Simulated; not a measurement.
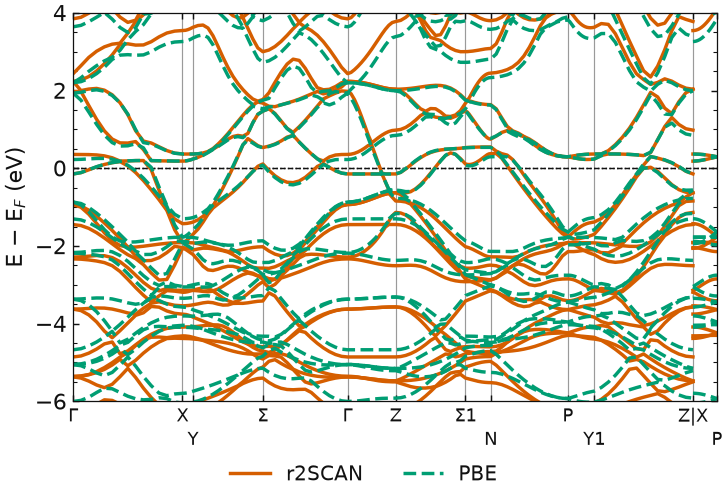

Band structures of BaRh2As2, space group I4/mmm, 5 atoms in the primitive cell (a = 4.061 Å, c = 13.060 Å (tetragonal axes)), by two methods on the same cell. Each is counted from its own Fermi level.

Q: What changes from one method to the other?

A: Both give a metal. Levels within 1 eV of the Fermi level in either run differ by 0.03 eV on average and by 0.14 eV at most (between Z and Σ1). Filled levels 1 to 5 eV under it lie 0.19 eV deeper on average in r2SCAN than in PBE.

Settings. r2SCAN: built-in PAW, no spin polarisation, no spin-orbit coupling, 9×9×9 k mesh, 500 eV cutoff, Fermi-Dirac smearing of 0.05 eV. PBE: built-in PAW, no spin polarisation, no spin-orbit coupling, 9×9×9 k mesh, 420 eV cutoff, Fermi-Dirac smearing of 0.05 eV.

In reduced coordinates of the cell that was run, X is (0, 0, 0.5), Y is (−0.048, 0.048, 0.5), Σ is (−0.274, 0.274, 0.274), Z is (0.5, 0.5, −0.5), Σ1 is (0.274, 0.726, −0.274), N is (0, 0.5, 0), P is (0.25, 0.25, 0.25) and Y1 is (0.5, 0.5, −0.048). Bands are joined in order of energy. Spin-orbit coupling is left out, which matters for As. The k mesh is thin for a metal, so its Fermi level is uncertain. The cell is a database's computed one. r2SCAN: the PAW data sets were made with another functional.

Wall times with 5 atoms in the input: PBE band structure, 11 s on 2 threads of Intel Xeon 6975P-C (Granite Rapids); r2SCAN band structure, 17 s on 2 threads of AMD EPYC 9R45 (Zen 5). The times give a sense of scale, and aren't a controlled comparison. The hosts were shared, so the times are rough. The program was a development build.
